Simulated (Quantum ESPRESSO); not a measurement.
**RuSi: 7 runs along one coordinate**

System: RuSi (Pm-3m, 2 atoms in the cell).
Method: Kohn-Sham DFT of a periodic cell, PBE, SSSP 1.3 efficiency PBE, no spin polarisation (Quantum ESPRESSO 7.5).

The 7 runs differ only in the geometry, by an even scaling of the cell at fixed fractional positions. The structure derives from a Materials Project entry.

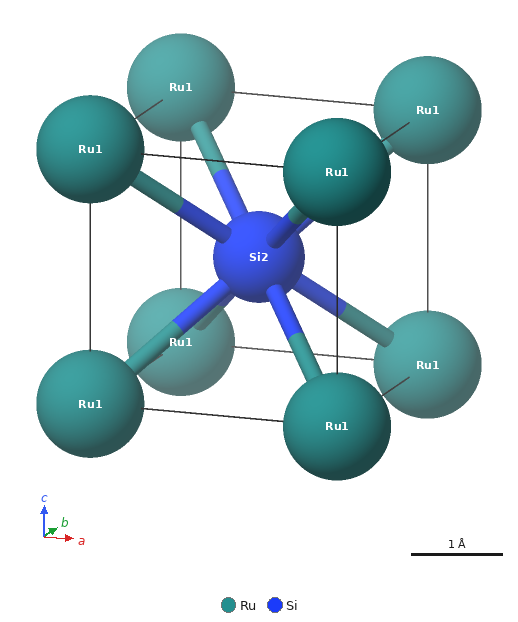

Figure 1. The structure of run 4 (ball-and-stick view of the cell of the calculation, seen slightly off an axis; atoms are numbered from 1 in the order of the input).

**Input of run 4**
```
&CONTROL
  calculation = 'scf'
  prefix = 'pwscf'
  outdir = './tmp'
  pseudo_dir = './pseudo'
  tprnfor = .true.
  tstress = .true.
  disk_io = 'low'
/
&SYSTEM
  ibrav = 0
  nat = 2
  ntyp = 2
  ecutwfc = 60
  ecutrho = 440
  nbnd = 16
  occupations = 'smearing'
  smearing = 'fd'
  degauss = 0.00367493
/
&ELECTRONS
  conv_thr = 4d-10
  electron_maxstep = 120
  mixing_beta = 0.5
/
ATOMIC_SPECIES
Ru   101.0700 Ru_ONCV_PBE-1.0.oncvpsp.upf
Si    28.0850 Si.pbe-n-rrkjus_psl.1.0.0.UPF
CELL_PARAMETERS angstrom
   2.9161240700    0.0000000000    0.0000000000
   0.0000000000    2.9161240700    0.0000000000
   0.0000000000    0.0000000000    2.9161240700
ATOMIC_POSITIONS crystal
Ru     0.0000000000    0.0000000000    0.0000000000
Si     0.5000000000    0.5000000000    0.5000000000
K_POINTS automatic
9 9 9 0 0 0
```

**File pp_density.in of run 4**
```
&INPUTPP
  prefix = 'pwscf'
  outdir = './tmp'
  filplot = 'density.dat'
  plot_num = 0
/
&PLOT
  nfile = 1
  filepp(1) = 'density.dat'
  iflag = 3
  output_format = 6
  fileout = 'density.cube'
/
```

**File pp_potential.in of run 4**
```
&INPUTPP
  prefix = 'pwscf'
  outdir = './tmp'
  filplot = 'potential.dat'
  plot_num = 11
/
&PLOT
  nfile = 1
  filepp(1) = 'potential.dat'
  iflag = 3
  output_format = 6
  fileout = 'potential.cube'
/
```

Command:
```bash
OMP_NUM_THREADS=1 pw.x -in pw.in > pw.out
OMP_NUM_THREADS=1 pp.x -in pp_density.in > pp_density.out
OMP_NUM_THREADS=1 pp.x -in pp_potential.in > pp_potential.out
```

Run 6 has the same physical settings and fractional positions; its lattice vectors (Å) are:
```
   2.954499    0.000000    0.000000
   0.000000    2.954499    0.000000
   0.000000    0.000000    2.954499
```

**Results, with one run withheld**

```csv
run,volume per atom (Å³),"free energy per atom, from the lowest run given (meV)",pressure (GPa)
1,11.655,73.83,25.30
2,11.903,40.26,18.00
3,12.151,17.43,11.41
4,12.399,4.32,5.44
5,12.647,0.00,0.07
6,12.895,?,?
7,13.143,14.16,−9.06
```

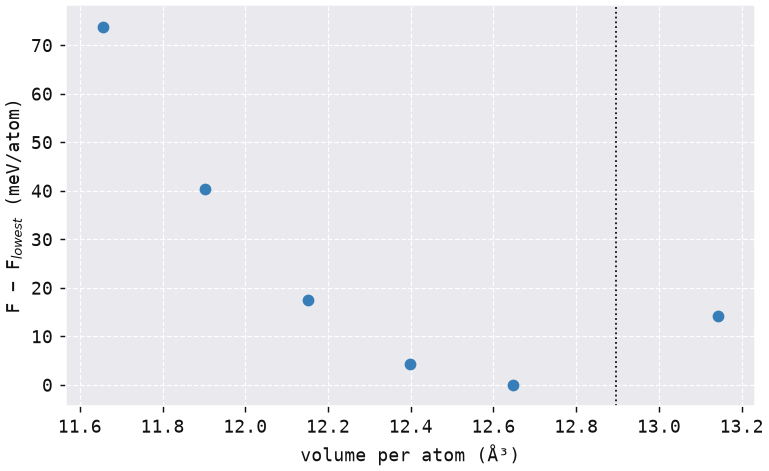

Figure 2. Free energy per atom of the runs given; the dotted line marks run 6.

Estimate the energy of run 6 from the others.

A cubic polynomial in V^(−2/3) (the Birch–Murnaghan form), fitted to the 6 runs given, misses them by at most 0.02 meV per atom. With x = V^(−2/3) − 0.18767 Å⁻², it reads F = 8.462 + 4810 x + 6.8373e+05 x² + 5.1772e+05 x³ (meV per atom). At run 6 it gives 3.52 meV per atom, and the run itself gives 3.55. The slope of the fit gives a pressure −dF/dV of −4.66 GPa there, and the run prints −4.74 GPa. The two needn't agree exactly: the fit is approximate, and the printed stress is taken on a finite basis. The fit has its minimum at 12.656 Å³ per atom, where V d²F/dV² gives 259 GPa: the bulk modulus at this level, since symmetry fixes the shape and the positions.

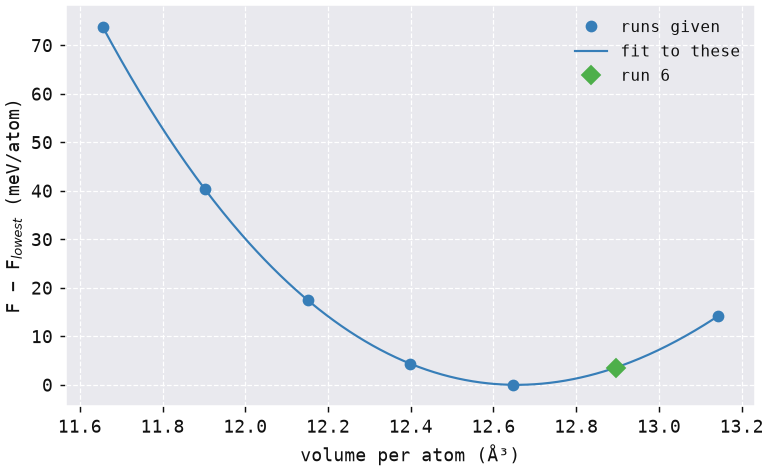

Figure 3. The fit and the withheld run.

**Some lines of the output (run 6)**
```
[...]
     unit-cell volume          =     174.0395 (a.u.)^3
     number of k points=    35  Fermi-Dirac smearing, width (Ry)=  0.0037
     total energy              =    -200.03387439 Ry
     total energy              =    -200.04628439 Ry
     total energy              =    -200.05573974 Ry
     total energy              =    -200.05594028 Ry
     total energy              =    -200.05596170 Ry
     total energy              =    -200.05596681 Ry
     total energy              =    -200.05596692 Ry
     the Fermi energy is    18.9918 ev
!    total energy              =    -200.05596692 Ry
     The total energy is F=E-TS. E is the sum of the following terms:
     Computing stress (Cartesian axis) and pressure
          total   stress  (Ry/bohr**3)                   (kbar)     P=      -47.44
```

Cost: 7 timed runs behind this (PBE single point; inputs of 2 atoms) took 12 to 17 s of wall time each (median 14 s), on one thread of Arm Neoverse V1. The hosts were shared with other jobs.
